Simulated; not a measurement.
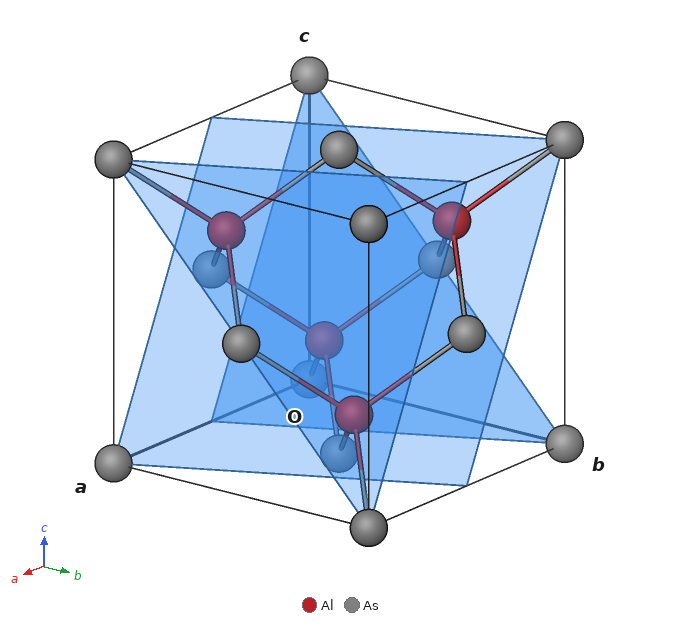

Crystal: AlAs, the end point of a relaxation with the program, DFT PBE, scalar-relativistic, plane waves, PAW; the starting structure was generated, so it need not be a known form of this composition. Every member of one family of equally spaced planes, hx + ky + lz = a whole number, that cuts the unit cell is shaded (one member passes through the origin O, touching the cell only at an edge or corner). All values are computed from the atomic coordinates in the standard setting (tolerance 0.002 Å).

a = 5.727 Å, b = 5.727 Å, c = 5.727 Å, α = 90.00°, β = 90.00°, γ = 90.00°.

**Which (hkl) family is drawn?**

(2 1 1); the opposite sign names the same planes. The member next to the origin meets the axes a at 1/2, b at 1, c at 1.

**What is the spacing?**

d = 2.338 Å.

**Which atoms of the cell lie in these planes (within 0.03 Å)?**

2 of the 4 Al, 2 of the 4 As.

**The space group is No. 216, F-43m. How many reflections hkl are equivalent to this one (itself included), and does it occur?**

24 reflections are equivalent in the Laue class m-3m. The reflection is systematically absent, by the centring.

Timing: the PBE cell relaxation behind this (2 atoms in its input) took 5.5 s of wall time on one thread of Arm Neoverse V2, with a peak memory of 0.32 GiB. Command: `dft run input.yaml --threads 1 --pin off --max-ram 2560MiB --backend cpu --events-out ev --progress --plain --runs-dir out`. The host was shared, and the program was a development build.
